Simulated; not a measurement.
# Ga₂O₃: what the fields show

```cif
data_structure
_symmetry_space_group_name_H-M 'P 1'
_symmetry_Int_Tables_number 1
_cell_length_a 12.8285
_cell_length_b 3.1760
_cell_length_c 5.8877
_cell_angle_alpha 90.000
_cell_angle_beta 104.102
_cell_angle_gamma 90.000
_cell_volume 232.66
loop_
_atom_site_label
_atom_site_type_symbol
_atom_site_fract_x
_atom_site_fract_y
_atom_site_fract_z
_atom_site_occupancy
Ga1 Ga 0.08991 0.00000 0.79472 1
Ga2 Ga 0.58991 0.50000 0.79472 1
Ga3 Ga 0.41009 0.50000 0.20528 1
Ga4 Ga 0.91009 0.00000 0.20528 1
Ga5 Ga 0.15850 0.50000 0.31420 1
Ga6 Ga 0.65850 0.00000 0.31420 1
Ga7 Ga 0.34150 0.00000 0.68580 1
Ga8 Ga 0.84150 0.50000 0.68580 1
O1 O 0.16349 0.00000 0.10921 1
O2 O 0.66349 0.50000 0.10921 1
O3 O 0.33651 0.50000 0.89079 1
O4 O 0.83651 0.00000 0.89079 1
O5 O 0.17370 0.00000 0.56436 1
O6 O 0.67370 0.50000 0.56436 1
O7 O 0.32630 0.50000 0.43564 1
O8 O 0.82630 0.00000 0.43564 1
O9 O 0.49602 0.00000 0.25668 1
O10 O 0.99602 0.50000 0.25668 1
O11 O 0.00398 0.50000 0.74332 1
O12 O 0.50398 0.00000 0.74332 1
```

Space group C2/m; changed on purpose from its base cell (strain +0.0300 x Voigt [1, 1, 0, 0, 0, 0], atoms carried along); not relaxed (largest force 0.6 eV/Å); computed pressure about −9 GPa in this cell.

Computed with an electronic-structure code, DFT PBE, scalar-relativistic, plane waves, PAW.

Core electrons are frozen (PAW), and the valence fields are smoothed inside the atomic spheres.

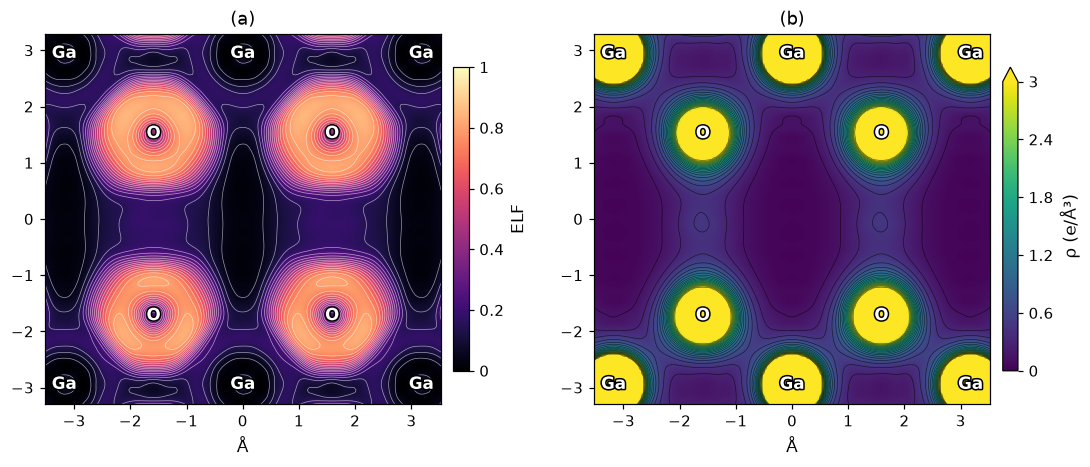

Figure 1. (a) electron localisation function; (b) valence pseudo-density on the (100) plane of the conventional cell.

> Read the bonding off the picture.

- The plane passes through Ga and O nuclei.
- Atoms just off the plane (Ga, 0.9 Å away) can leave unmarked features too.
- Ga–O (2.01 Å): ρ at the midpoint is about 0.59 e/Å³; the ELF peaks at about 0.85 in the valence shell of O, 0.6 Å from its nucleus, and is about 0.35 at the midpoint.
- Ga–O (2.14 Å): ρ is about 0.43 e/Å³ halfway; the ELF peaks at about 0.85 in the valence shell of O, 0.6 Å from its nucleus, and is about 0.25 at the midpoint: no shared electron pair shows on this line.
- Between the atoms the lowest density in this plane is 0.03 e/Å³.

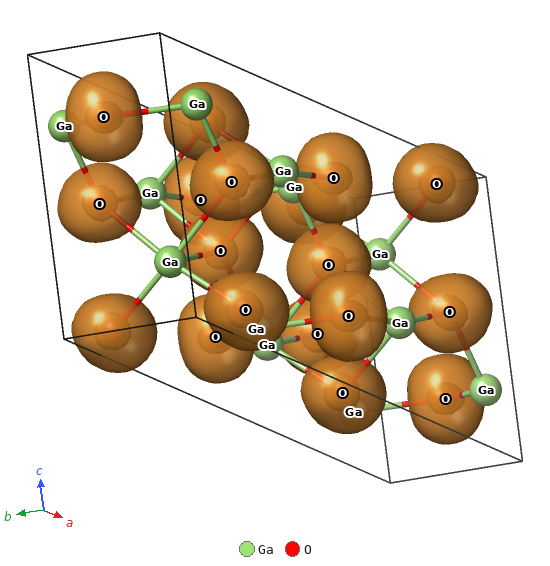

Figure 2. Isosurface of the ELF at 0.7 (orange), seen at an oblique angle. Core shells and regions of very low density are left out. Sticks mark near contacts.

> What do the ELF domains correspond to?

At this value the surface marks out twelve regions wrapped around O (the valence shell of each), counted in one cell of 20 atoms. Regions shared between cells count once. Profiles from the grid: Ga–O (1.86 Å): the ELF peaks at about 0.80 in the valence shell of O, 0.6 Å from its nucleus, and is about 0.40 at the midpoint. Ga–O (1.91 Å): the ELF peaks at about 0.80 in the valence shell of O, 0.6 Å from its nucleus, and is about 0.35 at the midpoint.

> Does the calculation make it a metal, or give it a gap?

It is gapped, with a Kohn–Sham gap of 1.4 eV at the computed k-points, an upper bound to the gap of this method.

The PBE single point behind this (10 atoms in its input) took 42 s on 2 threads of Arm Neoverse V2, with a peak memory of 0.89 GiB. Launch command: `dft run input.yaml --threads 2 --pin off --max-ram 5120MiB --backend cpu --events-out ev --progress --plain --runs-dir out`. The host was shared, and the program was a development build.
